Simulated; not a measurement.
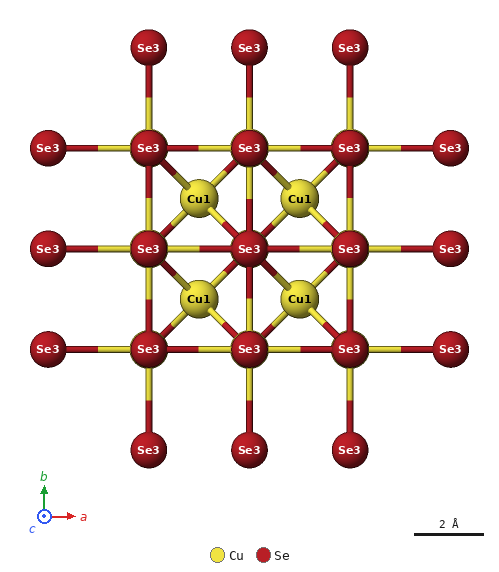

This is the input geometry for a relaxation of solid Cu$_{2}$Se (built on the database_216 type). Style: ball-and-stick. Shown: the conventional cell (4 times the calculation's cell), along the c axis. Lengths and directions refer to the drawn axes.

Case: structure reported for this formula (F-43m, No. 216).

Level of theory: DFT PBE, scalar-relativistic, plane waves, PAW.

Input file:
```yaml
crystal:
  lattice:
    - [0.0, 2.92, 2.92]
    - [2.92, 0.0, 2.92]
    - [2.92, 2.92, 0.0]
  atoms:
    - { symbol: Cu, position: [0.75, 0.75, 0.75] }
    - { symbol: Cu, position: [0.5, 0.5, 0.5] }
    - { symbol: Se, position: [0.0, 0.0, 0.0] }
basis:
  ecutwfc: 420
kpoints:
  mp_grid: { grid: [14, 14, 14] }
hamiltonian:
  xc: pbe
scf:
  occupations: { method: gaussian, width: 0.1 }
output:
  forces: true
  stress: true
  eigenvalues: true
relax:
  adjacent_minimum: "off"
  f_tol: 0.01
  max_steps: 80
  cell: { stress_tol: 0.05 }
```

Launched with:
```bash
dft run input.yaml --threads 1 --pin off --max-ram 2560MiB --backend cpu --events-out ev --progress --plain --runs-dir out
```

Q: What does the optimiser find from here?

A: The atoms keep their places relative to the cell (all moves are under 0.005 Å). The drawn cell changes as follows: a = b = c 5.840 → 5.803 Å (−0.6 %); the volume changes by −1.9 %. Some distances before and after: Cu2–Se3 2.920 → 2.901 Å, Cu1–Se3 2.529 → 2.513 Å, Cu1–Cu2 2.529 → 2.513 Å. The space group stays F-43m (No. 216). After 2 accepted moves (3 points after the start) the energy has fallen by 1.5 meV per atom. All forces vanish by symmetry, so only the cell relaxes. Pressure: −1.58 GPa at the start and 0.03 GPa at the end. At 1 point the geometry stayed and the basis and grid were re-selected for the new cell (energy shift of 0.2 meV per atom at most each time).

Run time: the PBE cell relaxation behind this (3 atoms in its input) took 2.1 min of wall time on one thread of Intel Xeon at 2.7 GHz, with a peak memory of 0.49 GiB. The host was shared, and the program was a development build.
